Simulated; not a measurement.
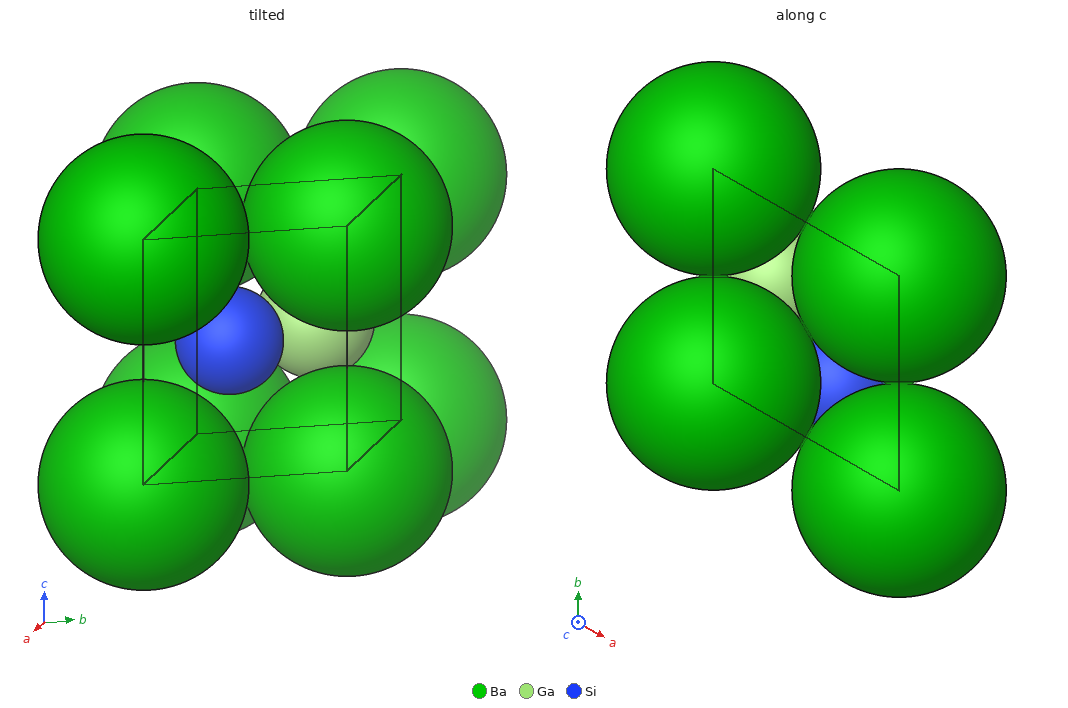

This space-filling model is shown slightly off an axis and along the c axis. The edges of the conventional unit cell are marked.

BaGaSi, space group P-6m2 (No. 187), a = 4.270 Å, b = 4.270 Å, c = 5.136 Å, α = 90.00°, β = 90.00°, γ = 120.00°. The structure comes from a structure listed in the Materials Project. Earlier steps of the study may have refined or changed the cell and positions. An electronic-structure calculation with the program was run on it.

This one geometry was computed with an electronic-structure code (DFT, plane waves, PAW) at four levels of theory: PBE with spin-orbit coupling, r2SCAN, PBE and LDA.

Question: Which level gives the highest pressure at this volume, and what does that say about its equilibrium volume?

Answer: Highest: PBE with spin-orbit coupling (0.0 GPa) and PBE (0.0 GPa), which points to the largest equilibrium volume. Lowest, with the smallest volume: LDA (-3.7 GPa). Levels within 0.5 GPa of each other can't be told apart.

Question: How does the band gap change with the level of theory?

Answer: All levels give a metal.

Question: Collect the results in a table.

Answer:
| level | cutoff (eV) | k-mesh of the run's cell | gap (eV) | pressure (GPa) |
| --- | --- | --- | --- | --- |
| PBE with spin-orbit coupling | 420 | 12×12×8 | metal | 0.0 |
| r2SCAN | 500 | 12×12×8 | metal | -0.7 |
| PBE | 420 | 12×12×8 | metal | 0.0 |
| LDA | 420 | 12×12×8 | metal | -3.7 |

Gaps are taken on the k-mesh, the band path or extra points of each run.

Wall-clock times with 3 atoms in the input: LDA single point, 71 s; PBE single point, 74 s; r2SCAN single point, 1.9 min; PBE single point with spin-orbit coupling, 2 min. They ran on one thread (processor not recorded). Each time covers all that its run computed. The program was a development build.
